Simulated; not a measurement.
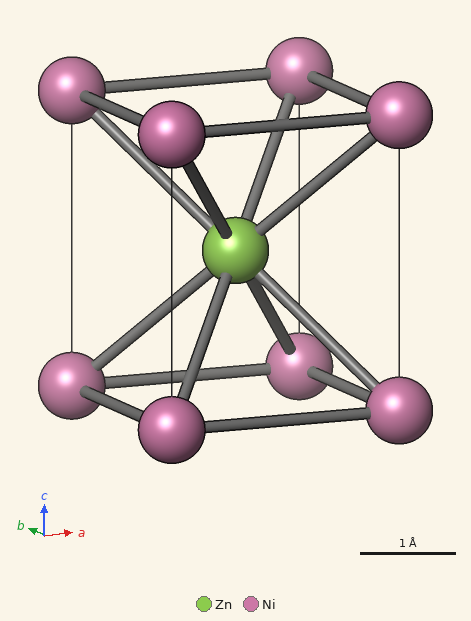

Normal modes of a crystal of ZnNi at 0.98 times its rest volume, at the zone centre. A ball-and-stick model of the cell of the calculation, seen slightly off an axis.

Method: DFT LDA, scalar-relativistic, plane waves, PAW. (plane-wave cutoff 420 eV; k-point mesh 16 × 16 × 14; occupations fermi dirac; smearing width 0.15 eV; no spin polarisation)

The frequencies depend somewhat on the k-mesh and the smearing.

Q: Give the spectrum at this point.

A: The calculation's cell holds 2 atoms, so there are 3 optical modes, in 2 levels. The optical modes span E_u + A₂u. No level is unstable.

```tsv
level	symmetry	frequency (cm⁻¹)	activity
1	E_u	239	infrared-active
2	A₂u	289	infrared-active
```

The crystal is a metal, so free carriers screen the infrared response.

The modes drawn as arrows (one member of each degenerate set):

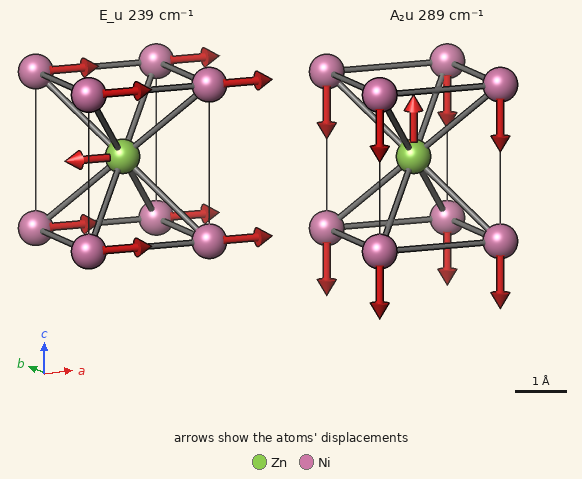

Limits of the set-up: an element that often carries a moment was run without spin polarisation.

The LDA phonon run behind this took 2 min of wall time on one thread of Arm Neoverse V2, with a peak memory of 1.2 GiB. Command: `dft run input.yaml --threads 1 --pin off --max-ram 3072MiB --backend cpu --events-out ev --progress --plain --runs-dir out`. The host was shared, so the time is rough. The program was a development build.
